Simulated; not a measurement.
**Run report: Ga2O3, geometry relaxation (part 2 of 2)**

The same run, continued: Ga2O3 (P1, 10 atoms in the cell); DFT r2SCAN, scalar-relativistic, plane waves, PAW, no spin polarisation; cutoff 500 eV, 6×6×6 k-mesh, Gaussian smearing of 0.05 eV. The structure derives from an entry of the Crystallography Open Database. It belongs to a series of runs on one base structure; here: all O atoms moved 0.2 A in one direction; relaxed back.

Geometry of the input (Å; fractional positions):
```
2.4923  1.4389  4.4807
-2.4923  1.4389  4.4807
0.0000  -2.8779  4.4807
Ga 0.3291  0.3674  0.3539
Ga 0.1183  0.1566  0.1431
Ga 0.6183  0.6566  0.6431
Ga 0.8291  0.8674  0.8539
O  0.5712  0.9384  0.2510
O  0.2675  0.5457  0.9474
O  0.9639  0.2420  0.5546
O  0.4639  0.0457  0.7510
O  0.7675  0.4384  0.0546
O  0.0712  0.7420  0.4474
```

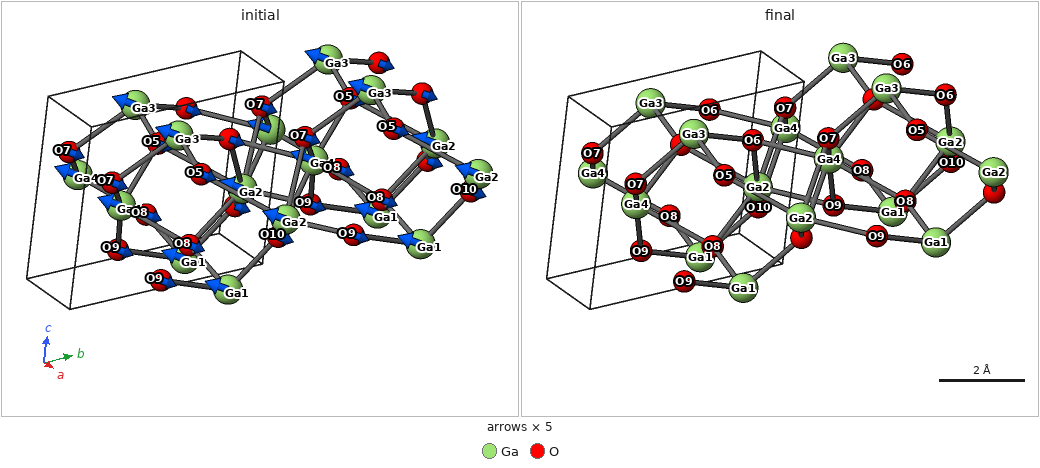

Before (left) and after (right) the relaxation, at one scale (ball-and-stick view of the reduced cell, repeated 2 × 2 × 1, seen slightly off an axis). The blue arrows give the displacements, magnified 5 times. After 3 geometry steps the energy has fallen by 78.9 meV per atom. Largest force component: 2.9 eV/Å at the start, 0.0059 eV/Å at the end. Pressure: 5.39 GPa at the start and 0.03 GPa at the end. The largest moves relative to the cell, 0.12 Å, are those of Ga1, Ga2, Ga3 and Ga4. By element the largest moves are Ga 0.12 Å, O 0.08 Å. The drawn cell changes at constant volume: a = b stay at 4.985 Å, c stays at 5.325 Å. Among the contacts that change: Ga4–O8 1.877 → 2.073 Å, Ga2–O5 2.270 → 2.074 Å, Ga4–O6 2.118 → 1.926 Å, Ga2–O9 1.734 → 1.925 Å. Among the angles that change: O5–Ga1–O10 172.6° → 161.9°, O7–Ga3–O8 151.4° → 161.8°, O7–Ga2–O8 151.5° → 161.8°. The space group (tolerance 0.01 Å) goes from P1 (No. 1) to R-3c (No. 167). A last SCF at the same geometry on a re-selected plane-wave basis shifts the energy by +0.0 meV per atom. (Atoms are counted from 1 in the order of the input.)

```
basis re-selected at this cell: Δ(F+E_penalty+E_count) = +1.451e-5 eV, ΔP = -0.008 GPa vs the last step (what re-selecting the basis moved, of the pressure what is left beyond the Pulay correction that the steps carried, after the strain that the cell walked since its last selection, with what the two solves' SCF thresholds leave and, on support functions, any second-order correction that the steps lacked; it is no measure of the basis error at this ecutwfc). This SCF's stress stands 7.06e-2 GPa from its target on what of the cell is left free (relax.cell.stress_tol is 1.00e-1 GPa) and its largest allowed force component is 5.88e-3 eV/Å (relax.f_tol is 1.00e-2 eV/Å): within both
SCF converged after 5 iterations
Free energy (F): -18577.664459 eV
Harris-Foulkes:  -18577.664459 eV  (|F-HF|=1.46e-11)
Internal energy: -18577.664459 eV  (E = F + TS)
E sigma→0 (E₀):  -18577.664459 eV
Fermi energy:    10.581637 eV
--- Per-component energies (eV) ---
  E_band       = -47.639674
  E_kinetic    = 1528.404857
  E_local      = -8527.183267  (includes V_loc(G=0)·N_el)
  E_nonlocal   = 2032.929895
  E_hartree    = 3866.160440
  E_xc         = -684.731275
  E_vxc        = -863.687885  (∫ρ·V_xc dr)
  E_paw        = -9022.265759  (= ΣΔE_a)
  E_vpaw       = -2001.570268  (= ΣTr[D̂ρ^β])
  E_aug_tail   = 0.005832  (compensation charges beyond the density's cutoff)
  E_vtau       = 51.140067  (kinetic-family band-sum trace: ∫τ·v_τ [+ j·A + Jᵃ·Aᵃ] dr)
  E_ewald      = -7768.181257
  E_core_change = -2.803925  (= ΣΔE_core)
  E_smearing   = -0.000000  (= −TS)
  E_closure    = 0.000000  (closes the sum)
  Σ components = -18577.664459   (vs F -18577.664459, Δ=0.00e0)
--- Forces (eV/Å), atoms counted from 1 ---
  atom   1  Ga     0.00419503    -0.00299066     0.00191672
  atom   2  Ga    -0.00158966     0.00372712     0.00565700
  atom   3  Ga     0.00168585    -0.00202859     0.00587874
  atom   4  Ga     0.00122928     0.00484904     0.00094155
  atom   5  O     -0.00146774    -0.00467609    -0.00325737
  atom   6  O     -0.00315048     0.00488568    -0.00289895
  atom   7  O     -0.00253420    -0.00254419    -0.00071503
  atom   8  O     -0.00367096     0.00037195    -0.00066846
  atom   9  O      0.00552308    -0.00358144    -0.00168821
  atom  10  O     -0.00024670     0.00198189    -0.00522230
  max |Σ_I F_I| component: 5.63e-5 eV/Å
--- Stress (GPa, compression-positive) ---
       -0.019549       0.004645      -0.003254
        0.004645       0.031938      -0.013527
       -0.003255      -0.013526       0.065652
  P = ⅓ Tr σ = 0.0260 GPa (0.260 kbar)
--- Band table (eV; the first three rows and the last of 112) ---
  k-point 0: bands = ["-11.1146", "-9.1473", "-9.1469", "-9.1406", "-9.1110", "-9.1109", "-4.2232", "-4.2230", "-4.1376", "-4.1374", "-4.0329", "-4.0062", "-3.9580", "-3.9578", "-3.9258", "-3.9257", "-3.8707", "-3.8706", "-3.8131", "-3.7949", "-3.7918", "-3.7916", "-3.5872", "-3.5868", "-3.0094", "-3.0087", "1.6049", "2.3098", "3.4952", "3.4967", "4.5203", "4.9140", "5.1574", "5.1594", "5.4599", "7.8009", "7.8015", "8.2474", "8.2483", "8.4897", "8.4910", "8.4922", "8.5489", "8.5492", "12.3571", "16.3386", "16.4811", "18.6021", "19.9308", "19.9352", "20.1008", "20.6263", "20.9320", "20.9344"]
  k-point 1: bands = ["-10.9911", "-9.2904", "-9.1618", "-9.1602", "-9.1156", "-9.1018", "-4.2065", "-4.2039", "-4.1279", "-4.1224", "-4.0354", "-4.0106", "-3.9528", "-3.9521", "-3.9367", "-3.9342", "-3.8819", "-3.8763", "-3.8100", "-3.7979", "-3.7902", "-3.7594", "-3.6148", "-3.5833", "-3.1195", "-3.0456", "1.7661", "2.2531", "3.1325", "4.0158", "4.1794", "4.9718", "5.4874", "5.8018", "6.0716", "7.0706", "7.6817", "7.7848", "8.0377", "8.2305", "8.2754", "8.3767", "8.6179", "8.7268", "13.1730", "16.2355", "16.8416", "18.2261", "19.0156", "19.6150", "20.6602", "20.7047", "21.4278", "21.5529"]
  k-point 2: bands = ["-10.6458", "-9.6577", "-9.1965", "-9.1921", "-9.1197", "-9.1114", "-4.1694", "-4.1547", "-4.1034", "-4.0943", "-4.0421", "-4.0197", "-3.9772", "-3.9714", "-3.9349", "-3.9327", "-3.8952", "-3.8817", "-3.8340", "-3.8007", "-3.7879", "-3.7005", "-3.6118", "-3.5610", "-3.3226", "-3.1723", "2.0674", "2.5682", "2.6224", "4.0784", "4.7604", "5.4757", "5.5944", "6.2656", "6.6377", "6.7834", "7.1306", "7.1473", "7.8159", "7.8500", "8.0688", "8.1572", "8.6041", "8.7431", "14.6859", "16.1105", "16.7924", "17.4145", "18.9386", "19.2120", "20.5522", "21.1511", "21.3720", "21.8463"]
  k-point 111: bands = ["-10.2440", "-10.2439", "-9.1324", "-9.1323", "-9.1311", "-9.1307", "-4.1373", "-4.1372", "-4.1371", "-4.1370", "-4.0952", "-4.0951", "-3.9718", "-3.9718", "-3.9717", "-3.9716", "-3.8086", "-3.8085", "-3.8084", "-3.8083", "-3.7379", "-3.7377", "-3.3918", "-3.3916", "-3.3909", "-3.3906", "2.6147", "2.6149", "4.4181", "4.4183", "4.8567", "4.8570", "4.8575", "4.8576", "6.2944", "6.2946", "7.3055", "7.3060", "7.3066", "7.3069", "8.5039", "8.5041", "8.5046", "8.5050", "15.4515", "15.4517", "17.5605", "17.5609", "19.1457", "19.1459", "21.3660", "21.3677", "21.3694", "21.3709"]
--- Relaxed structure (4 steps of the walk, 4 accepted, 1 SCFs on fresh bases) ---
  F+E_penalty+E_count = -18577.66445909 eV   max|allowed force component| = 5.884e-3 eV/Å   (the final SCF, on the basis selected at the relaxed cell)
  cell:  # Å, volume = 96.3959 Å³
    - [2.4926438817487613, 1.4390865564548854, 4.479605995646908]
    - [-2.4926543507903665, 1.4391745845762314, 4.479583549340916]
    - [7.100006852894041e-5, -2.877425589684085, 4.479326441672244]
  atoms:
    - { symbol: Ga, position: [0.35533983861827967, 0.35548656734575074, 0.3553467101237809] }
    - { symbol: Ga, position: [0.14450154395540754, 0.14452645762937036, 0.14458124667446262] }
    - { symbol: Ga, position: [0.6445383821697246, 0.6445759122483403, 0.644499986468753] }
    - { symbol: Ga, position: [0.8553746290688109, 0.8553337000967298, 0.8554772208321186] }
    - { symbol: O, position: [0.5537647275796984, 0.9464522295132517, 0.24992139662470536] }
    - { symbol: O, position: [0.25001279769183016, 0.5535389855718718, 0.9465065632071628] }
    - { symbol: O, position: [0.9464469271669136, 0.249956857765385, 0.5536077904484024] }
    - { symbol: O, position: [0.4463953964320168, 0.05360623077293081, 0.7499785728167487] }
    - { symbol: O, position: [0.7499420933774708, 0.4465398133358828, 0.05358719629766512] }
    - { symbol: O, position: [0.05368366373984729, 0.7499832453204873, 0.4464933163062006] }
```

## Trajectory as extended XYZ (Å, eV, eV/Å), 5 frames, from step=1 to step=5
```
10
Lattice="2.4923 1.4389 4.4807 -2.4923 1.4389 4.4807 0.0000 -2.8779 4.4807" Properties=species:S:1:pos:R:3:forces:R:3 step=1 energy=-18576.87596 pressure_GPa=5.39
Ga   -0.0954   -0.0163    4.7063    1.6884   0.4773   0.7093
Ga   -0.0954   -0.0163    1.8727    2.8942  -0.1473   1.0766
Ga   -0.0954   -0.0163    8.5937    1.6088   0.6431   0.8648
Ga   -0.0954   -0.0163   11.4273    1.5559   0.1855   0.9226
O    -0.9153    1.4498    7.8885   -0.7062   0.4351  -0.2290
O    -0.6932   -1.5563    7.8885   -1.1313  -0.9532  -1.0311
O     1.7992    0.1391    7.8885   -0.8359  -0.4849  -0.4628
O     1.0424   -1.4281    5.6482   -1.3436  -0.0458  -0.8380
O     0.8203    1.5780    5.6482   -2.7487  -0.1673  -1.3533
O    -1.6720   -0.1174    5.6482   -0.9817   0.0575   0.3409
10
Lattice="2.4960 1.4365 4.4916 -2.4918 1.4426 4.4873 0.0074 -2.8875 4.4921" Properties=species:S:1:pos:R:3:forces:R:3 step=2 energy=-18577.16513 pressure_GPa=2.33
Ga   -0.0745   -0.0164    4.7232    1.3762   0.4034   0.6195
Ga   -0.0746   -0.0166    1.8846    1.8527   0.0092   0.7256
Ga   -0.0694   -0.0171    8.6202    1.2355   0.3705   0.6369
Ga   -0.0695   -0.0199   11.4585    1.2765   0.1385   0.7149
O    -0.9119    1.4547    7.9049   -0.6817   0.2448  -0.1925
O    -0.7003   -1.5734    7.9007   -0.8773  -0.5572  -0.8509
O     1.7955    0.1316    7.8966   -0.6878  -0.3611  -0.2863
O     1.0390   -1.4380    5.6520   -1.0466  -0.0350  -0.5906
O     0.8007    1.5689    5.6547   -1.7109  -0.1269  -0.9554
O    -1.6768   -0.1156    5.6597   -0.7363  -0.0861   0.1789
10
Lattice="2.4812 1.4269 4.4638 -2.4819 1.4370 4.4610 0.0084 -2.8778 4.4669" Properties=species:S:1:pos:R:3:forces:R:3 step=3 energy=-18577.60434 pressure_GPa=2.64
Ga   -0.0046    0.0022    4.7334    0.1124  -0.1767   0.1658
Ga   -0.0222   -0.0075    1.8973    0.3458   0.0913   0.3799
Ga   -0.0083   -0.0143    8.5960    0.1344   0.0297   0.2622
Ga   -0.0075   -0.0190   11.4246    0.1574   0.1817   0.2922
O    -0.9456    1.4504    7.8529   -0.3217  -0.0339  -0.2722
O    -0.7543   -1.5824    7.8158    0.0429   0.0452  -0.0901
O     1.7384    0.1216    7.8331   -0.0046  -0.1372  -0.1704
O     0.9916   -1.4403    5.5937   -0.1507  -0.0330  -0.1280
O     0.7508    1.5424    5.5881   -0.2227   0.2146  -0.1841
O    -1.6998   -0.1225    5.6234   -0.0930  -0.1816  -0.2553
10
Lattice="2.4926 1.4391 4.4796 -2.4927 1.4392 4.4796 0.0001 -2.8774 4.4793" Properties=species:S:1:pos:R:3:forces:R:3 step=4 energy=-18577.66447 pressure_GPa=0.03
Ga   -0.0003    0.0005    4.7759    0.0042  -0.0030   0.0021
Ga   -0.0001   -0.0001    1.9424   -0.0015   0.0037   0.0059
Ga   -0.0001    0.0007    8.6616    0.0017  -0.0020   0.0061
Ga    0.0002    0.0004   11.4952    0.0013   0.0049   0.0012
O    -0.9788    1.4399    7.8398   -0.0014  -0.0048  -0.0033
O    -0.7565   -1.5671    7.8393   -0.0031   0.0049  -0.0029
O     1.7361    0.1288    7.8392   -0.0026  -0.0025  -0.0007
O     0.9791   -1.4385    5.5992   -0.0036   0.0003  -0.0007
O     0.7563    1.5677    5.5998    0.0056  -0.0036  -0.0016
O    -1.7356   -0.1281    5.6001   -0.0003   0.0020  -0.0053
10
Lattice="2.4926 1.4391 4.4796 -2.4927 1.4392 4.4796 0.0001 -2.8774 4.4793" Properties=species:S:1:pos:R:3:forces:R:3 step=5 energy=-18577.66446 pressure_GPa=0.03
Ga   -0.0003    0.0005    4.7759    0.0042  -0.0030   0.0019
Ga   -0.0001   -0.0001    1.9424   -0.0016   0.0037   0.0057
Ga   -0.0001    0.0007    8.6616    0.0017  -0.0020   0.0059
Ga    0.0002    0.0004   11.4952    0.0012   0.0048   0.0009
O    -0.9788    1.4399    7.8398   -0.0015  -0.0047  -0.0033
O    -0.7565   -1.5671    7.8393   -0.0032   0.0049  -0.0029
O     1.7361    0.1288    7.8392   -0.0025  -0.0025  -0.0007
O     0.9791   -1.4385    5.5992   -0.0037   0.0004  -0.0007
O     0.7563    1.5677    5.5998    0.0055  -0.0036  -0.0017
O    -1.7356   -0.1281    5.6001   -0.0002   0.0020  -0.0052
```

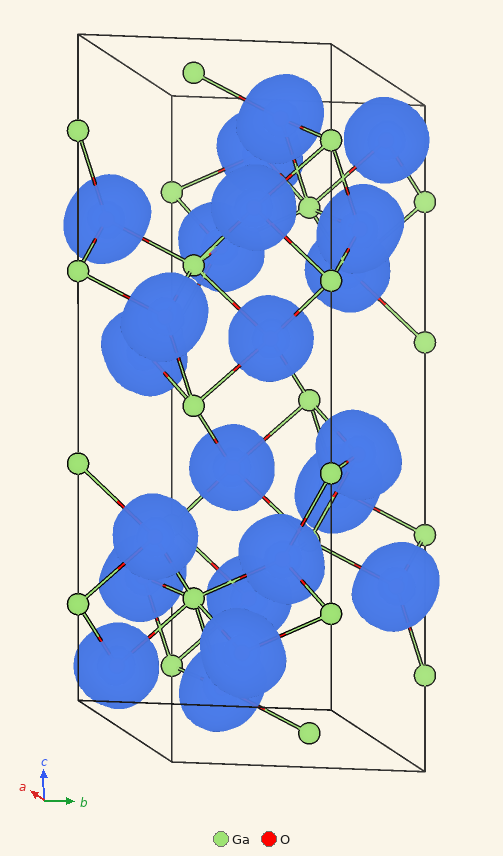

Isosurface of the electron localisation function at 0.7 (blue), seen at an oblique angle. Only the valence region is drawn (cores and ρ < 0.01 e/Å³ removed). Sticks mark near contacts. The outline is the cell set on symmetry axes. Profiles from the grid: Ga–O (1.92 Å): the ELF is about 0.35 at the midpoint. Ga–O (2.07 Å): the ELF is about 0.30 at the midpoint. The plotted fields are those of the smooth pseudo-waves, so they aren't physical inside the PAW spheres.

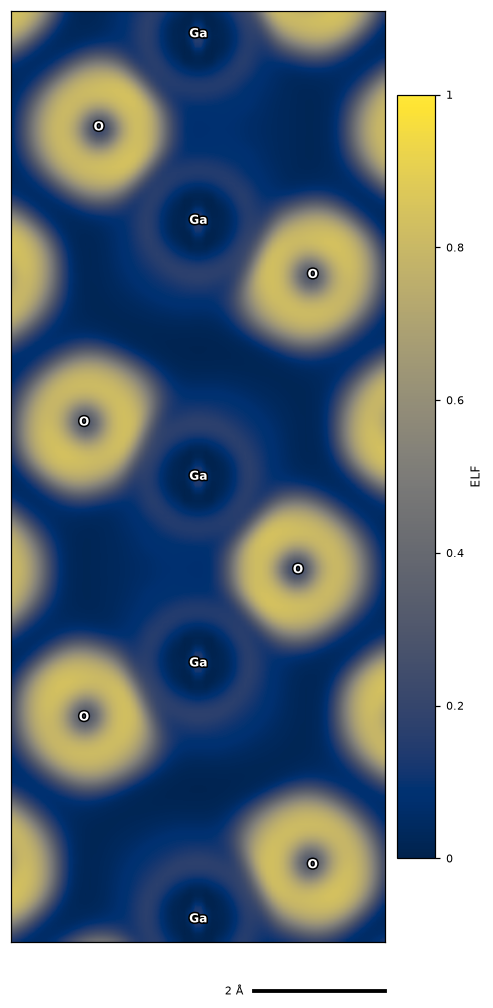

ELF on the (100) plane of the conventional cell. Ga–O (1.93 Å): the ELF is about 0.35 at the midpoint. Ga–O (2.07 Å): the ELF is about 0.30 at the midpoint.

## Summary

- outcome: converged
- space group (tolerance 0.01 Å): P1 (1) → R-3c (167)
- electrons treated: 88
- free energy: −18577.6645 eV
- Fermi energy: 10.582 eV
- gap on the k-point mesh: 3.55 eV
- pressure: 0.03 GPa
- final volume: 96.40 Å³
- largest force (length of the vector) at the end: 0.007 eV/Å
- final cell: a = 5.325 Å, b = 5.325 Å, c = 5.324 Å, α = 55.82°, β = 55.82°, γ = 55.83°
- hardware: 2 threads of Intel Xeon @ 2.70GHz, 189 GiB of memory available, shared host
- wall time: 5.4 min (CPU time 11 min)
- peak memory: 0.99 GiB
